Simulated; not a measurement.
## Electronic structure of VN2 in real space

```yaml
crystal:
  lattice:
    - [4.22056, 0.00000, 0.00000]
    - [0.00000, 4.39283, 0.00000]
    - [0.00000, 0.00000, 4.96848]
  atoms:
    - { symbol: V, position: [0.00000, 0.00000, 0.25000] }
    - { symbol: V, position: [0.50000, 0.50000, 0.75000] }
    - { symbol: V, position: [0.00000, 0.00000, 0.75000] }
    - { symbol: V, position: [0.50000, 0.50000, 0.25000] }
    - { symbol: N, position: [0.61357, 0.11357, 0.00000] }
    - { symbol: N, position: [0.11357, 0.61357, 0.50000] }
    - { symbol: N, position: [0.38643, 0.11357, 0.50000] }
    - { symbol: N, position: [0.88643, 0.61357, 0.00000] }
    - { symbol: N, position: [0.38643, 0.88643, 0.00000] }
    - { symbol: N, position: [0.88643, 0.38643, 0.50000] }
    - { symbol: N, position: [0.11357, 0.38643, 0.00000] }
    - { symbol: N, position: [0.61357, 0.88643, 0.50000] }
```

Space group Ibam; changed on purpose from its base cell (strain -0.0200 x Voigt [1, -1, 0, 0, 0, 0], atoms carried along); computed without spin polarisation.

The calculation used an electronic-structure code, DFT PBE, scalar-relativistic, plane waves, PAW.

The density is the valence pseudo-density of a PAW calculation; it isn't the true density close to the nuclei.

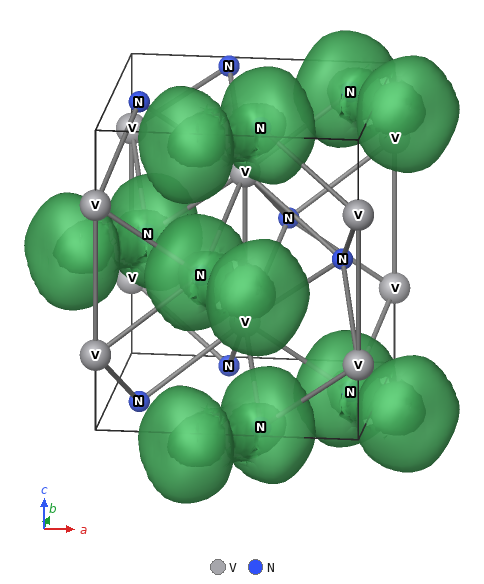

Figure 1. Isosurface of the electron localisation function at 0.65 (green), seen at an oblique angle. Only the valence region is drawn (cores and ρ < 0.01 e/Å³ removed). Sticks mark near contacts.

**What do the ELF domains correspond to?**

At this value the surface marks out four regions between bonded N–N atoms, counted in one cell of 12 atoms. Regions shared between cells count once. Along the contacts the grid gives the following. N–N (1.38 Å): the ELF peaks at about 0.85 between the atoms. V–N (2.11 Å): the ELF peaks at about 0.90 in the valence shell of N, 0.7 Å from its nucleus, and is about 0.30 at the midpoint: no localised pair shows between them.

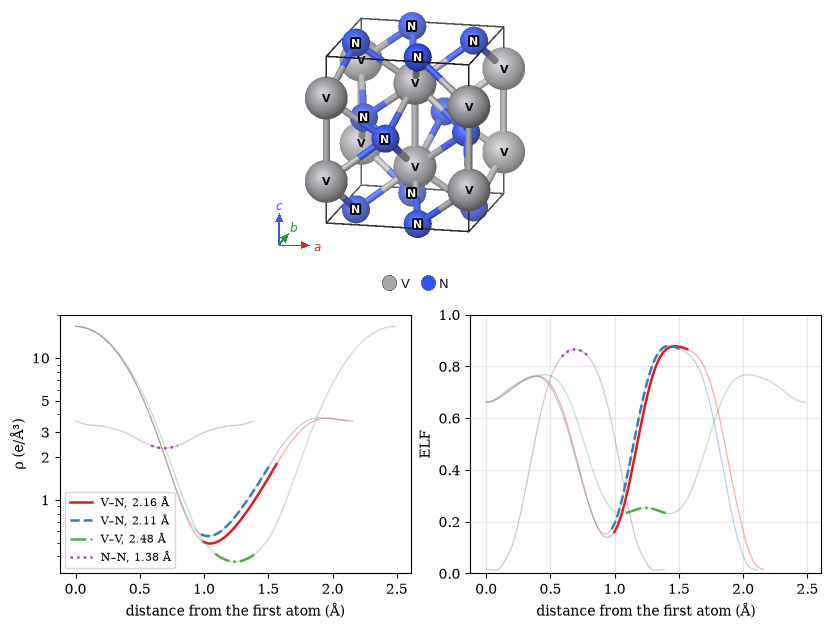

Figure 2. Valence pseudo-density and ELF along straight lines between neighbouring atoms. Thin, pale parts lie inside the atomic spheres. The structure is drawn too.

**Compare the contacts.**

V–N (2.16 Å): the density is about 0.5 e/Å³ at the midpoint; the ELF peaks at about 0.90 in the valence shell of N, 0.7 Å from its nucleus, and is about 0.25 at the midpoint (no shared electron pair shows on this line).
V–N (2.11 Å): ρ is about 0.56 e/Å³ halfway; the ELF peaks at about 0.90 in the valence shell of N, 0.7 Å from its nucleus, and is about 0.30 at the midpoint (no shared electron pair shows on this line).
V–V (2.48 Å): ρ is about 0.37 e/Å³ halfway; the ELF is about 0.25 at the midpoint (no localised pair shows between them).
N–N (1.38 Å): ρ at the midpoint is about 2.3 e/Å³; the ELF peaks at about 0.85 between the atoms.

**Does the calculation make it a metal, or give it a gap?**

It has no gap at the Fermi level in this calculation; for some compounds with open d or f shells that is a failure of the functional, or of the magnetic order tried, and not a property.

Timing: the PBE single point behind this (6 atoms in its input) took 56 s of wall time on one thread of Intel Xeon Platinum 8488C (Sapphire Rapids), with a peak memory of 0.84 GiB. The command was `dft run input.yaml --threads 1 --pin off --max-ram 2560MiB --backend cpu --events-out ev --progress --plain --runs-dir out`. The host was shared, and the program was a development build.
